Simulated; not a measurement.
The coordinates of a crystal:

```
W N
1.0
     4.07537    0.00000    0.00000
     0.00000    4.07537    0.00000
     0.00000    0.00000    3.97088
W N
3 4
Direct
  0.50000 0.50000 0.50000
  0.00000 0.50000 0.00000
  0.50000 0.00000 0.00000
  0.50000 0.50000 0.00000
  0.50000 0.00000 0.50000
  0.00000 0.50000 0.50000
  0.00000 0.00000 0.00000
```

Q: Characterise the structure given above.

A: This is W3N4. The atoms follow space group P4/mmm (No. 123); the Bravais lattice is primitive tetragonal. One cell contains 3 W, 4 N, 7 atoms in all. The W atoms are each bonded to eight W and six N (2.85 to 2.88 Å to W, 1.99 to 2.04 Å to N). N takes three kinds of site: 1c with six W in an octahedral arrangement at 1.99 to 2.04 Å; 2e with four W in a square planar arrangement at 1.99 to 2.04 Å; 1a with four W in a square planar arrangement at 2.04 Å. The bonds build a three-dimensional framework.

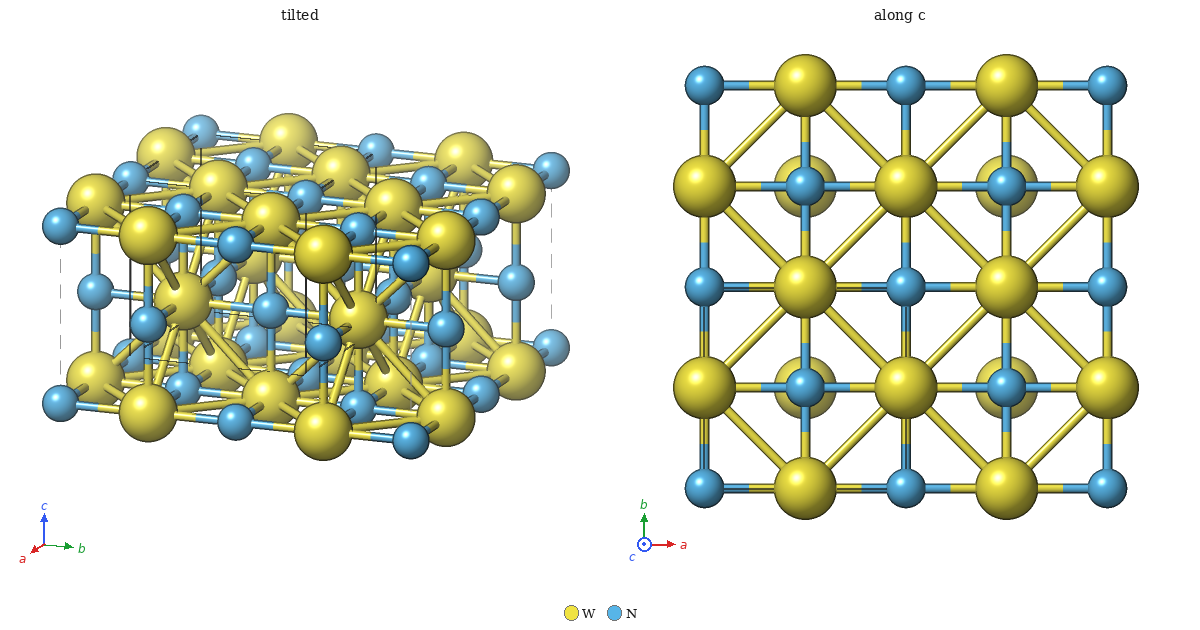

Shown here is a ball-and-stick view of the crystal, taken slightly off an axis and along the c axis. The solid box is one conventional unit cell, and 2×2×1 cells are shown. Colours: tungsten yellow, nitrogen blue.

Origin of the cell: a structure as deposited in the Crystallography Open Database. The cell was then strained or its atoms displaced on purpose. It was run through an electronic-structure code as a DFT input.

At this level of theory the run's own cell isn't at rest (compressed, at 48 GPa), so its distances can differ from those at equilibrium, the more so the softer the solid.

The PBEsol single point behind this (7 atoms in its input) needed 3.2 s (wall time) on 2 threads of AMD EPYC 9R45 (Zen 5), with a peak memory of 0.56 GiB. The command was `dft run input.yaml --threads 2 --pin off --max-ram 5120MiB --backend cpu --events-out ev --progress --plain --runs-dir out`. The host was shared, so the time is rough. The program was a development build.
